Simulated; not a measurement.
Read the following structure.

```
H Li
1.0
     3.96457    0.00000    0.00000
     0.00000    3.99695    0.00000
     0.00000    0.00000    3.99695
H Li
4 4
Cartesian
  1.9823 0.0000 0.0000
  3.9646 1.9985 0.0000
  0.0000 0.0000 1.9985
  1.9823 1.9985 1.9985
  0.0000 0.0000 0.0000
  1.9823 1.9985 0.0000
  1.9823 0.0000 1.9985
  0.0000 1.9985 1.9985
```

Q: What would you see if this were drawn?

A: The stoichiometry is LiH. Strictly the space group is I4/mmm (No. 139, within 0.01 Å). It is a distorted form of a face-centred cubic structure, space group Fm-3m (No. 225) within 0.25 Å: rock salt (NaCl type). The cell has 8 atoms, namely 4 Li, 4 H. The polyhedra are LiH6 octahedra; they share corners and edges. Each H has six Li in an octahedral arrangement at 1.98 to 2.00 Å. The coordination shell of Li holds six H in an octahedral arrangement at 1.98 to 2.00 Å. The bonds build a three-dimensional framework.

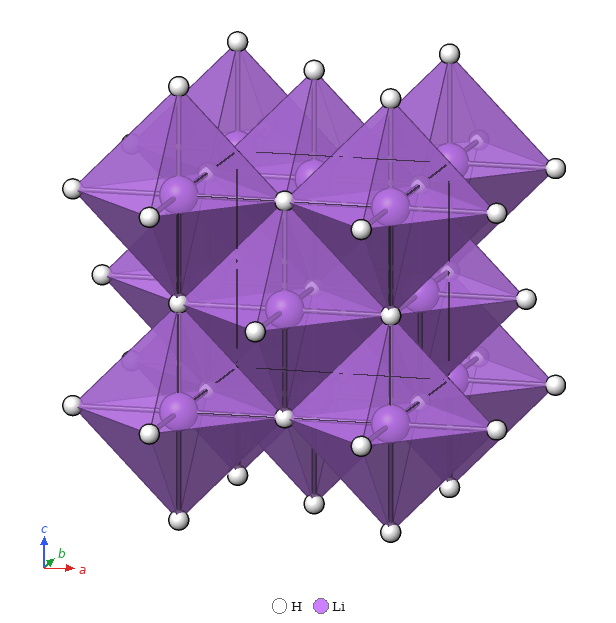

This polyhedral model is shown slightly off an axis. One drawn cell (a repeat of the simulation cell) is outlined, and atoms on its boundary appear in each equivalent place. A few atoms beyond the faces are included. Colours: lithium purple, hydrogen white.

Provenance: a structure based on an entry of the Crystallography Open Database. The cell was then strained or its atoms displaced on purpose. It was the input of a calculation with the program.

Time and hardware: the r2SCAN single point behind this (2 atoms in its input) took 0.83 s of wall time on 4 threads of Intel Xeon Platinum 8375C (Ice Lake), with a peak memory of 0.31 GiB. The command was `dft run input.yaml --threads 4 --pin off --max-ram 5529MiB --backend cpu --events-out ev --progress --plain --runs-dir out`. The host was shared with other jobs. The program was a development build.
